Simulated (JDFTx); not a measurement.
# KF (Pm-3m) in JDFTx: convergence with k mesh

Aim: find how far k mesh must go before the results for KF settle, at RPBE. This setting moves, with any that are tied to it; all else stays.

Everything below comes from runs of JDFTx 1.7.0 (patched build). Logs are shortened: lines on timing, memory, paths and dates and some standing lists are left out, and cuts for length are marked. The log counts tension as positive stress, the text compression.

## 1. The structure

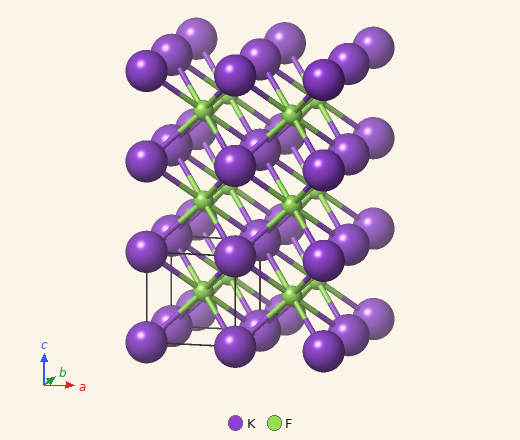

The structure, seen slightly off an axis (potassium purple, fluorine green).

The cell comes from a database or a generator and needn't be the stable form of this composition.

## 2. With k mesh 1 × 1 × 1

Contents of KF.in:

```
lattice \
    6.1585324025     0.0000000000     0.0000000000 \
    0.0000000000     6.1585324025     0.0000000000 \
    0.0000000000     0.0000000000     6.1585324025
coords-type Cartesian
ion K      0.0000000000     0.0000000000     0.0000000000 1
ion F      3.0792662012     3.0792662012     3.0792662012 1

ion-species pseudo/K.upf
ion-species pseudo/F.upf
elec-cutoff 40 320
elec-ex-corr gga-x-rpbe gga-c-pbe
kpoint-folding 1 1 1
elec-smearing Fermi 0.0018374661
elec-n-bands 14
electronic-SCF nIterations 100 energyDiffThreshold 1e-09
electronic-minimize nIterations 30 energyDiffThreshold 1e-7
converge-empty-states yes
forces-output-coords Cartesian

dump-name run.$VAR
dump End Ecomponents EigStats BandEigs Kpoints Forces Stress
```

Potentials or basis: SG15-PBE-1.2.

Launch:

```console
> jdftx -c 1 -i KF.in -o KF.out
```

Wall time 2.9 s (1 thread of AMD EPYC 9R45 (Zen 5), shared host); peak memory 0.09 GiB.

What came out:

```yaml
Free_energy: -1423.4252 eV
Pressure: 35.8 GPa
Band_gap_on_the_k_mesh: 5.40 eV, direct
```

## 3. With k mesh 2 × 2 × 2

KF.in, as its differences from that of step 2:

```diff
@@ -12,3 +12,3 @@
 elec-ex-corr gga-x-rpbe gga-c-pbe
-kpoint-folding 1 1 1
+kpoint-folding 2 2 2
 elec-smearing Fermi 0.0018374661
```

Potentials or basis: SG15-PBE-1.2.

Launch:

```console
> jdftx -c 1 -i KF.in -o KF.out
```

Run time: 4.6 s. Hardware: 1 thread of AMD EPYC 9R45 (Zen 5), shared host; peak memory 0.09 GiB.

What came out:

| Item | Value |
| --- | --- |
| Free energy | -1427.4016 eV |
| Pressure | 4.0 GPa |
| Band gap on the k mesh | 6.58 eV, indirect (least direct gap 6.63 eV) |

## 4. With k mesh 3 × 3 × 3

KF.in, as its differences from that of step 3:

```diff
@@ -12,3 +12,3 @@
 elec-ex-corr gga-x-rpbe gga-c-pbe
-kpoint-folding 2 2 2
+kpoint-folding 3 3 3
 elec-smearing Fermi 0.0018374661
```

Launch:

```console
> jdftx -c 1 -i KF.in -o KF.out
```

It took 5.1 s on 1 thread of AMD EPYC 9R45 (Zen 5), shared host; peak memory 0.1 GiB.

Results:

```yaml
Free_energy: -1427.4843 eV
Pressure: 3.1 GPa
Band_gap_on_the_k_mesh: 6.67 eV, direct
```

## 5. With k mesh 4 × 4 × 4

KF.in, as its differences from that of step 4:

```diff
@@ -12,3 +12,3 @@
 elec-ex-corr gga-x-rpbe gga-c-pbe
-kpoint-folding 3 3 3
+kpoint-folding 4 4 4
 elec-smearing Fermi 0.0018374661
```

Launch:

```console
> jdftx -c 1 -i KF.in -o KF.out
```

Run time: 8.9 s. Hardware: 1 thread of AMD EPYC 9R45 (Zen 5), shared host; peak memory 0.1 GiB.

What came out:

```yaml
Free_energy: -1427.4875 eV
Pressure: 3.0 GPa
Band_gap_on_the_k_mesh: 6.62 eV, indirect (least direct gap 6.67 eV)
```

## 6. With k mesh 5 × 5 × 5

KF.in, as its differences from that of step 5:

```diff
@@ -12,3 +12,3 @@
 elec-ex-corr gga-x-rpbe gga-c-pbe
-kpoint-folding 4 4 4
+kpoint-folding 5 5 5
 elec-smearing Fermi 0.0018374661
```

Potentials or basis: SG15-PBE-1.2.

Launch:

```console
> jdftx -c 1 -i KF.in -o KF.out
```

It took 8.6 s on 1 thread of AMD EPYC 9R45 (Zen 5), shared host; peak memory 0.1 GiB.

Results (log left out):

* Free energy: -1427.4877 eV
* Pressure: 3.0 GPa
* Band gap on the k mesh: 6.65 eV, indirect (least direct gap 6.67 eV)

## 7. With k mesh 6 × 6 × 6

KF.in, as its differences from that of step 6:

```diff
@@ -12,3 +12,3 @@
 elec-ex-corr gga-x-rpbe gga-c-pbe
-kpoint-folding 5 5 5
+kpoint-folding 6 6 6
 elec-smearing Fermi 0.0018374661
```

Launch:

```console
> jdftx -c 1 -i KF.in -o KF.out
```

It took 15 s on 1 thread of AMD EPYC 9R45 (Zen 5), shared host; peak memory 0.1 GiB.

Results (log left out):

```
Free energy            : -1427.4877 eV
Pressure               : 3.0 GPa
Band gap on the k mesh : 6.62 eV, indirect (least direct gap 6.67 eV)
```

## 8. With k mesh 8 × 8 × 8

KF.in, as its differences from that of step 7:

```diff
@@ -12,3 +12,3 @@
 elec-ex-corr gga-x-rpbe gga-c-pbe
-kpoint-folding 6 6 6
+kpoint-folding 8 8 8
 elec-smearing Fermi 0.0018374661
```

Launch:

```console
> jdftx -c 1 -i KF.in -o KF.out
```

Run time: 24 s. Hardware: 1 thread of AMD EPYC 9R45 (Zen 5), shared host; peak memory 0.12 GiB.

Results (log left out):

```yaml
Free_energy: -1427.4877 eV
Pressure: 3.0 GPa
Band_gap_on_the_k_mesh: 6.62 eV, indirect (least direct gap 6.67 eV)
```

## 9. With k mesh 10 × 10 × 10

KF.in, as its differences from that of step 8:

```diff
@@ -12,3 +12,3 @@
 elec-ex-corr gga-x-rpbe gga-c-pbe
-kpoint-folding 8 8 8
+kpoint-folding 10 10 10
 elec-smearing Fermi 0.0018374661
```

Potentials or basis: SG15-PBE-1.2.

Launch:

```console
> jdftx -c 1 -i KF.in -o KF.out
```

Log:

```text
*************** JDFTx 1.7.0 (patched build) ***************

[... 5 lines left out ...]
Found 48 point-group symmetries of the bravais lattice
Found 48 space-group symmetries with basis
Applied RMS atom displacement 4.33015e-11 bohrs to make symmetries exact.

---------- Initializing the Grid ----------
R =
[      6.15853            0            0  ]
[            0      6.15853            0  ]
[            0            0      6.15853  ]
unit cell volume = 233.578
G =
[    1.02024          0          0  ]
[          0    1.02024          0  ]
[          0          0    1.02024  ]
Minimum fftbox size, Smin = [  52  52  52  ]
Chosen fftbox size, S = [  54  54  54  ]

---------- Initializing tighter grid for wavefunction operations ----------
R =
[      6.15853            0            0  ]
[            0      6.15853            0  ]
[            0            0      6.15853  ]
unit cell volume = 233.578
G =
[    1.02024          0          0  ]
[          0    1.02024          0  ]
[          0          0    1.02024  ]
Minimum fftbox size, Smin = [  36  36  36  ]
Chosen fftbox size, S = [  36  36  36  ]

---------- Exchange Correlation functional ----------
Initialized LibXC exchange functional 'Hammer, Hansen, and Norskov'
Initialized LibXC correlation functional 'Perdew, Burke & Ernzerhof'

---------- Setting up pseudopotentials ----------
Width of ionic core gaussian charges (only for fluid interactions / plotting) set to 0

Reading pseudopotential file 'pseudo/K.upf':
  'K' pseudopotential, 'PBE' functional
  Generated using ONCVPSP code by D. R. Hamann
  9 valence electrons, 0 orbitals, 6 projectors, 602 radial grid points, with lMax = 2
  Core radius for overlap checks: 2.06 bohrs.

Reading pseudopotential file 'pseudo/F.upf':
  'F' pseudopotential, 'PBE' functional
[... 38 lines left out ...]
	FillingsUpdate:  mu: +0.148378605  nElectrons: 16.000000
SCF: Cycle:  4   F: -52.435206781831972   dF: -2.412e-02   |Residual|: 3.748e-01   |deigs|: 4.827e-02
	FillingsUpdate:  mu: +0.187466787  nElectrons: 16.000000
SCF: Cycle:  5   F: -52.449987734094492   dF: -1.478e-02   |Residual|: 8.980e-02   |deigs|: 5.056e-02
	FillingsUpdate:  mu: +0.204476105  nElectrons: 16.000000
SCF: Cycle:  6   F: -52.445117737919247   dF: +4.870e-03   |Residual|: 1.206e-01   |deigs|: 2.382e-02
	FillingsUpdate:  mu: +0.151092774  nElectrons: 16.000000
SCF: Cycle:  7   F: -52.457235786849189   dF: -1.212e-02   |Residual|: 6.865e-02   |deigs|: 2.905e-02
[... 7 lines left out ...]
SCF: Cycle: 11   F: -52.459204375046063   dF: -4.781e-06   |Residual|: 1.573e-03   |deigs|: 8.238e-04
	FillingsUpdate:  mu: +0.162886336  nElectrons: 16.000000
SCF: Cycle: 12   F: -52.459204669235277   dF: -2.942e-07   |Residual|: 1.254e-03   |deigs|: 6.592e-05
	FillingsUpdate:  mu: +0.163062217  nElectrons: 16.000000
SCF: Cycle: 13   F: -52.459205353881678   dF: -6.846e-07   |Residual|: 4.215e-04   |deigs|: 9.897e-05
	FillingsUpdate:  mu: +0.163124753  nElectrons: 16.000000
SCF: Cycle: 14   F: -52.459205461956834   dF: -1.081e-07   |Residual|: 1.638e-04   |deigs|: 3.337e-05
	FillingsUpdate:  mu: +0.163178935  nElectrons: 16.000000
SCF: Cycle: 15   F: -52.459205487684613   dF: -2.573e-08   |Residual|: 2.056e-05   |deigs|: 2.911e-05
	FillingsUpdate:  mu: +0.163174252  nElectrons: 16.000000
SCF: Cycle: 16   F: -52.459205489911980   dF: -2.227e-09   |Residual|: 1.406e-05   |deigs|: 4.496e-06
	FillingsUpdate:  mu: +0.163172720  nElectrons: 16.000000
SCF: Cycle: 17   F: -52.459205490324081   dF: -4.121e-10   |Residual|: 1.529e-05   |deigs|: 1.095e-05
	FillingsUpdate:  mu: +0.163172630  nElectrons: 16.000000
SCF: Cycle: 18   F: -52.459205490400180   dF: -7.610e-11   |Residual|: 1.960e-05   |deigs|: 1.214e-05
SCF: Converged (|Delta E|<1.000000e-09 for 2 iters).

Setting wave functions to eigenvectors of Hamiltonian
Converging empty states (this may take a while): |deigs|: 4.003e-04

# Stress tensor in Cartesian coordinates [Eh/a0^3]:
[ -0.000103432            0            0  ]
[            0 -0.000103432            0  ]
[            0            0 -0.000103432  ]

# Ionic positions in cartesian coordinates:
ion K  -0.000000000025000  -0.000000000025000  -0.000000000025000 1
ion F   3.079266201224999   3.079266201224999   3.079266201224999 1

# Forces in Cartesian coordinates:
force K  -0.000000000000000  -0.000000000000000  -0.000000000000000 1
force F   0.000000000000000   0.000000000000000   0.000000000000000 1

# Energy components:
   Eewald =      -38.1497225187334763
       EH =       12.9057393257078754
     Eloc =      -38.7430414926608151
      Enl =       -5.4230764743568338
      Exc =       -9.0944593923966277
       KE =       26.0453550620397039
-------------------------------------
     Etot =      -52.4592054904001799
       TS =        0.0000000000000009
-------------------------------------
        F =      -52.4592054904001799

IonicMinimize: Iter:   0  F: -52.459205490400180  |grad|_K:       -nan
IonicMinimize: None of the convergence criteria satisfied after 0 iterations.

Dumping 'run.eigStats' ...
	eMin: -0.890627 at state 0 ( [ +0.000000 +0.000000 +0.000000 ] spin 0 )
	HOMO: +0.107620 at state 20 ( [ +0.000000 +0.500000 +0.500000 ] spin 0 )
	mu  : +0.163162
	LUMO: +0.350977 at state 0 ( [ +0.000000 +0.000000 +0.000000 ] spin 0 )
	eMax: +0.677719 at state 55 ( [ +0.500000 +0.500000 +0.500000 ] spin 0 )
	HOMO-LUMO gap: +0.243357
	Optical gap  : +0.245240 at state 0 ( [ +0.000000 +0.000000 +0.000000 ] spin 0 )
Done!
[note: mu as printed may lie anywhere between the filled and the empty levels]
```

It took 38 s on 1 thread of AMD EPYC 9R45 (Zen 5), shared host; peak memory 0.14 GiB.

What came out:

```
Free energy            : -1427.4877 eV
Pressure               : 3.0 GPa
Band gap on the k mesh : 6.62 eV, indirect (least direct gap 6.67 eV)
```

## 10. Result

```tsv
k mesh	energy less the tightest run, at zero smearing (meV/atom)	pressure (GPa)	gap on the mesh (eV)	SCF cycles	CPU time (s)	peak memory (GiB)
1 × 1 × 1	2031.23	35.80	5.403	21	2.7	0.09
2 × 2 × 2	43.04	4.01	6.577	18	4.6	0.09
3 × 3 × 3	1.70	3.08	6.670	23	5.1	0.1
4 × 4 × 4	0.10	3.04	6.622	19	8.9	0.1
5 × 5 × 5	0.01	3.04	6.650	20	8.6	0.1
6 × 6 × 6	0.00	3.04	6.622	19	15	0.1
8 × 8 × 8	0.00	3.04	6.622	19	24	0.12
10 × 10 × 10	0.00	3.04	6.622	19	38	0.14
```

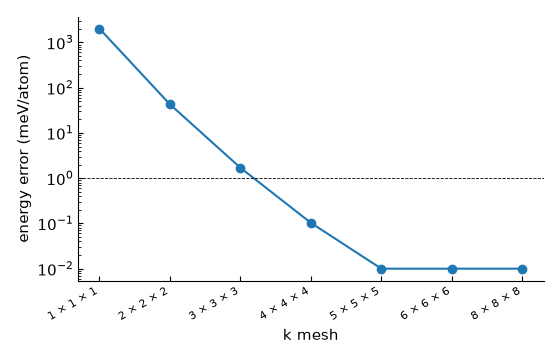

Size of the energy error against the tightest run, which is left out; errors under 0.01 meV/atom are drawn at 0.01, and the dashed line marks 1 meV/atom.

Against the tightest run, the energy stays within 1 meV/atom from 4 × 4 × 4 on; the pressure stays within 0.1 GPa from 3 × 3 × 3 on; the gap on the mesh stays within 0.01 eV from 6 × 6 × 6 on. Meshes of other sizes hit other points, so gaps and Fermi surfaces needn't settle smoothly. The tightest run that finished is the yardstick and may itself not be fully converged.

Caveats: the potentials were made for another functional, which shifts forces and pressure.
